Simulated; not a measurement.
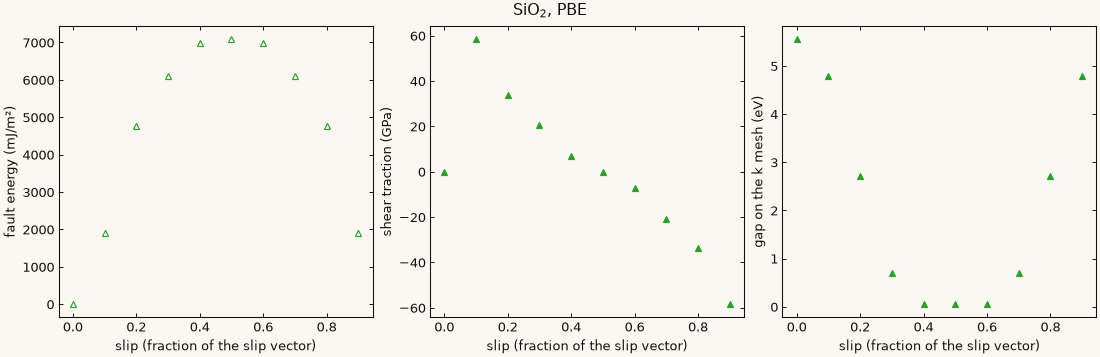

Caption: Fault energy, shear traction and gap on the k mesh against slip for SiO₂, space group P6_222 (No. 180).

The points at slip 0.6, 0.7, 0.8 and 0.9 follow from computed ones by symmetry.

The highest fault energy among the points, a lower bound to the barrier to rigid slip along this vector, is 7090 mJ/m² at slip 0.5; no local minimum, hence no metastable fault, shows among the points. The shear traction goes from 0 GPa at slip 0.0 to −58 GPa at 0.9, not monotonically, with a high of 58 GPa at 0.1. The gap on the k mesh stays open and runs from 5.554 eV at slip 0.0 to 4.798 eV at 0.9, with its least value, 0.053 eV, at 0.4. The spacing at cut is 0.92 Å.

Method: rigid slide of a crystal across a plane by tilting cell vector c, one fault a cell, unrelaxed, by plane-wave density functional theory with PAW datasets, free energies less that of the undisturbed cell; scalar-relativistic. Level: PBE, no spin polarisation.

- wave cutoff: 420 eV
- k mesh: 5×4×3
- occupations: Gaussian
- smearing width: 0.05 eV
- k shift: (0, 0, 0) (mesh steps)
- start: relaxed
- height of the cut: 0 (fraction of cell vector c)
- slip vector: (0, 1) (multiples of cell vectors a and b)

Structure:
```xyz
18
Lattice="2.5524 -4.4210 0.0000 0.0000 0.0000 -5.5847 7.6573 4.4210 0.0000" Properties=species:S:1:pos:R:3 pbc="T T T"
Si    7.5757    2.9002    0.0000
Si    5.0232   -1.5208    0.0000
Si    8.8519    0.6897   -3.7231
Si    3.7470    0.6897   -3.7231
Si    6.2994    0.6897   -1.8616
Si    1.1945    0.6897   -1.8616
O     6.6157    3.8196   -4.6539
O     4.0632   -0.6014   -4.6539
O     7.5757    0.3180   -2.7923
O     2.4708    0.3180   -2.7923
O     0.8783   -0.6014   -0.9308
O     5.9832   -0.6014   -0.9308
O     8.5357    1.9808   -4.6539
O     3.4308    1.9808   -4.6539
O     2.4708   -3.3596   -2.7923
O     5.0232    1.0614   -2.7923
O     6.6157    1.9808   -0.9308
O     4.0632   -2.4402   -0.9308
```

Limits of the calculation: odd k mesh can miss points on the zone edge.

Time and hardware: 6 of the runs behind this (PBE single point; inputs of 18 atoms) took 18 to 34 s of wall time each (median 27 s), on 2 threads of Arm Neoverse V2. Launch command: `dft run input.yaml --threads 2 --pin off --max-ram 5120MiB --backend cpu --events-out ev --progress --plain --runs-dir out`. The hosts were shared with other jobs. The program was a development build.
